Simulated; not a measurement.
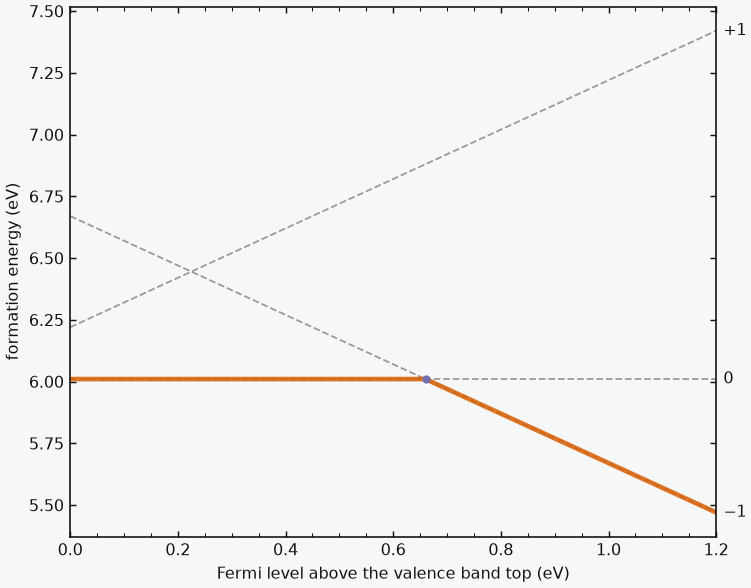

Figure. Formation energy of each charge state against the Fermi level for substitution (removed Mo, added S) in MoS₂. The thick line follows the lowest charge state; the axis spans the host's computed gap.

The stable charge changes at 0.66 eV (0/−1) above the valence band top. Of the charges run, the lowest is 0 at the valence band top, 0 at mid-gap and −1 at the conduction band bottom, 1.20 eV higher. With the Fermi level at mid-gap the formation energy is 6.0 eV against the elements' standard states.

How it was computed, with an electronic-structure code: charge states of a point defect in a periodic supercell, each relaxed, energies over the elements' standard states with the Fermi level at the host's valence band top, point-charge and potential alignment terms added, no band filling term, levels over that top; plane waves with PAW datasets; energies extrapolated to zero smearing. Level: PBE with D3(BJ), allowed.

host atoms in supercell 36; wave cutoff 420 eV; k mesh 2×2×2; occupations Gaussian; smearing width 0.01 eV; k shift (0.5, 0.5, 0.5) (mesh steps); start displacement 0.05 Å; defect kind substitution; removed element Mo; added element S; defect place (0, 0, 0) (fraction of the host cell vector); host gap 1.2 eV; static dielectric xx yy zz (14.12, 14.12, 4.7).

Cell as given: a = 3.150 Å, b = 3.150 Å, c = 6.646 Å, α = 90.00°, β = 90.00°, γ = 120.00°; 3 atoms.

Limits of the calculation: a crossing between the sampled k points may be missed; charged cell in a neutralising background; coarse k mesh; fractional moment from partly filled bands; narrow smearing for a metal; random start near the defect, other minima possible; small supercell.

Wall times with 36 atoms in the input: PBE+D3(BJ) single point, 5.1 s on 4 threads of AMD EPYC 9R45 (Zen 5); PBE+D3(BJ) relaxation (3 runs), 8.2 to 8.9 min each on 4 threads of Intel Xeon at 2.5 GHz (Skylake/Cascade Lake). Launch command: `dft run input.yaml --threads 4 --pin off --max-ram 10240MiB --backend cpu --events-out ev --progress --plain --runs-dir out`. Each time covers all that its run computed. The machines were shared, and the program was a development build.
